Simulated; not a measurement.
A series of calculations on LiMg

Part 1: Relaxation

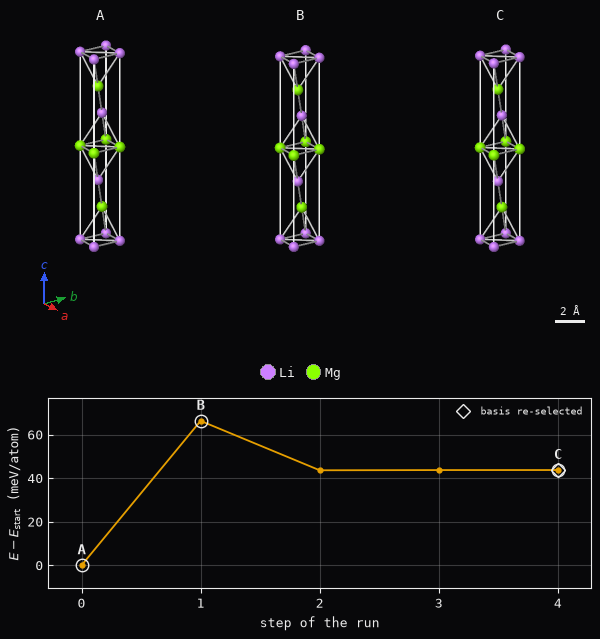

Frames of a relaxation of solid LiMg (set up in R-3m), marked on the history of the run. The picture is a ball-and-stick view of the conventional cell (3 times the calculation's cell), seen slightly off an axis. Lengths and directions refer to the drawn axes.

Case: relaxed at 15 GPa.

All numbers below come from an electronic-structure code, DFT PBEsol, scalar-relativistic, plane waves, PAW. Set-up: plane-wave cutoff 420 eV; k-point mesh 18 × 18 × 18; occupations gaussian; smearing width 0.1 eV; target pressure 15 GPa; no spin polarisation; cell and atoms relaxed; force threshold 0.008 eV/Å; at most 50 steps.

**Describe the path.**

The atoms keep their places relative to the cell (all moves are under 0.005 Å). Cell: a = b 2.827 → 2.810 Å (−0.6 %), c 13.459 → 13.175 Å (−2.1 %). Volume −3.3 %. Near-neighbour distances that change, for instance: Li–Mg 2.774 → 2.730 Å, Mg–Mg 2.827 → 2.810 Å, Li–Li 2.827 → 2.810 Å. The space group stays R-3m (No. 166). Over 3 accepted moves (4 points after the start) the energy rises by 43.8 meV per atom. With the target pressure of 15 GPa, the enthalpy E + pV changes by −4.1 meV per atom. All forces vanish by symmetry, so only the cell relaxes. The pressure goes from 12.77 to 15.00 GPa. The SCF was repeated once at an unchanged geometry on a basis and grid sized afresh for the cell, which shifted the energy by less than 0.05 meV per atom at most. The run took 99 s on 1 thread of Arm Neoverse N1, with other jobs on the host, peak memory 0.55 GiB. Energy changes below include the shifts from bases selected anew. From step 0 to 1: volume −4.8 %, energy +66.3 meV per atom. From step 1 to 4: volume +1.6 %, energy −22.6 meV per atom.

| step | E − E(0), meV/atom | pressure, GPa | volume, Å³/atom | note |
| --- | --- | --- | --- | --- |
| 0 | 0.00 | 12.77 | 15.527 |  |
| 1 | 66.35 | 16.19 | 14.783 |  |
| 2 | 43.65 | 15.01 | 15.016 |  |
| 3 | 43.75 | 15.00 | 15.015 |  |
| 4 | 43.77 | 15.00 | 15.015 | same geometry, new basis |

Part 2: Relaxation

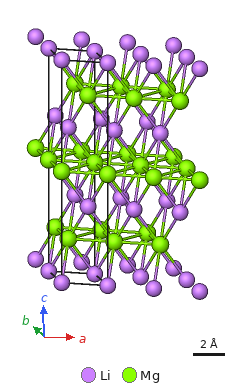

Starting structure of crystalline LiMg (set up in R-3m). Style: ball-and-stick. Shown: the conventional cell (3 times the calculation's cell), repeated 3 × 2 × 1 with one cell outlined, slightly off an axis. Lengths and directions refer to the drawn axes.

Case: relaxed at -3 GPa.

The calculation used an electronic-structure code, DFT PBEsol, scalar-relativistic, plane waves, PAW.

The input:
```yaml
crystal:
  lattice:
    - [1.5629829093, 0.9023886034, 5.0646643622]
    - [-1.5629829093, 0.9023886034, 5.0646643622]
    - [0.0, -1.8047772068, 5.0646643622]
  atoms:
    - { symbol: Li, position: [0.0, 0.0, 0.0] }
    - { symbol: Mg, position: [0.5, 0.5, 0.5] }
basis:
  ecutwfc: 420
kpoints:
  mp_grid: { grid: [15, 15, 15] }
hamiltonian:
  xc: pbesol
scf:
  occupations: { method: gaussian, width: 0.1 }
output:
  forces: true
  stress: true
  eigenvalues: true
relax:
  adjacent_minimum: "off"
  f_tol: 0.008
  max_steps: 50
  cell: { stress_tol: 0.08, p_target: -3.0 }
```

Run as
```bash
dft run input.yaml --threads 1 --pin off --max-ram 1331MiB --backend cpu --events-out ev --progress --plain --runs-dir out
```

> What does the optimiser find from here?

No atom moves by more than 0.005 Å relative to the cell. The drawn cell changes as follows: a = b 3.126 → 3.255 Å (+4.1 %), c 15.194 → 15.991 Å (+5.2 %); the volume changes by +14.1 %. Some distances before and after: Li1–Mg2 3.110 → 3.261 Å, Mg2–Mg2 3.126 → 3.255 Å. The space group stays R-3m (No. 166). After 3 accepted moves (4 points after the start) the energy has risen by 37.1 meV per atom. With the target pressure of -3 GPa, the enthalpy E + pV changes by −19.6 meV per atom. All forces vanish by symmetry, so only the cell relaxes. Pressure: −0.68 GPa at the start and −2.98 GPa at the end. The SCF was repeated once at an unchanged geometry on a basis and grid sized afresh for the cell, which shifted the energy by 0.1 meV per atom at most.

Step by step:

```json
{"step": "0", "E − E(0), meV/atom": "0.00", "pressure, GPa": "-0.68", "volume, Å³/atom": "21.430", "note": ""}
{"step": "1", "E − E(0), meV/atom": "15.56", "pressure, GPa": "-2.16", "volume, Å³/atom": "23.125", "note": ""}
{"step": "2", "E − E(0), meV/atom": "32.44", "pressure, GPa": "-2.84", "volume, Å³/atom": "24.197", "note": ""}
{"step": "3", "E − E(0), meV/atom": "37.12", "pressure, GPa": "-2.98", "volume, Å³/atom": "24.454", "note": ""}
{"step": "4", "E − E(0), meV/atom": "37.06", "pressure, GPa": "-2.98", "volume, Å³/atom": "24.454", "note": "same geometry, new basis"}
```

The end point in the same view:

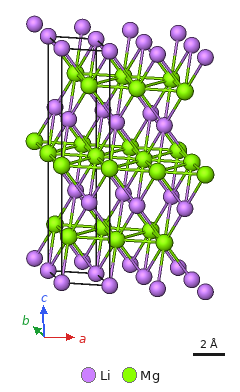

Part 3: A change

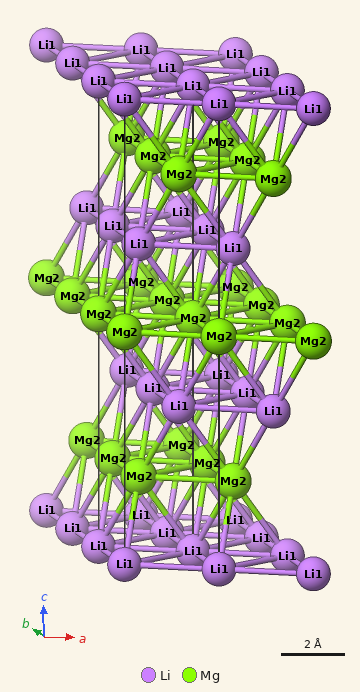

This is a crystal of LiMg (set up in R-3m). A ball-and-stick model of the conventional cell (3 times the calculation's cell), repeated 2 × 3 × 1 with one cell outlined, seen slightly off an axis. Lengths and directions refer to the drawn axes.

Computed with DFT PBEsol, scalar-relativistic, plane waves, PAW. Set-up: plane-wave cutoff 420 eV; occupations gaussian; smearing width 0.1 eV; no spin polarisation. The k-mesh is chosen for each cell (15×15×15, 18×18×18).

Change: The crystal is put under a hydrostatic pressure of 60 GPa. Cell and atoms are relaxed at that pressure.

Question: What is the effect?

Answer: The energy rises by 1150 meV per atom. (The two runs use different k-meshes.) Pressure: 0.0 GPa before, 60.0 GPa after. The drawn cell changes as follows: a = b 3.097 → 2.557 Å (−17.4 %), c 15.051 → 11.041 Å (−26.6 %); the volume changes by −50.0 %. The atoms keep their places relative to the cell (all moves are under 0.005 Å). Near-neighbour distances before and after: Li–Mg 3.080 → 2.359 Å, Mg–Mg 3.097 → 2.557 Å, Li–Li 3.097 → 2.557 Å. The space group stays R-3m (No. 166).

The changed structure in the same view:

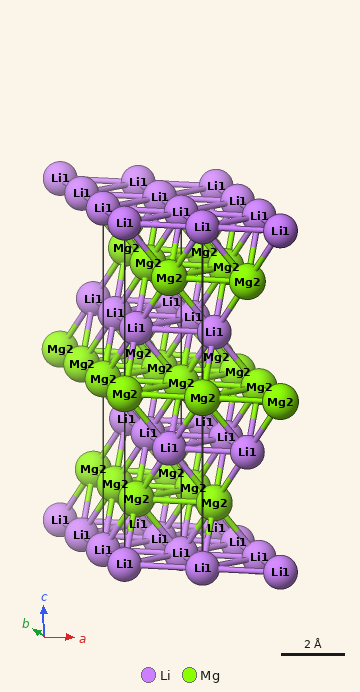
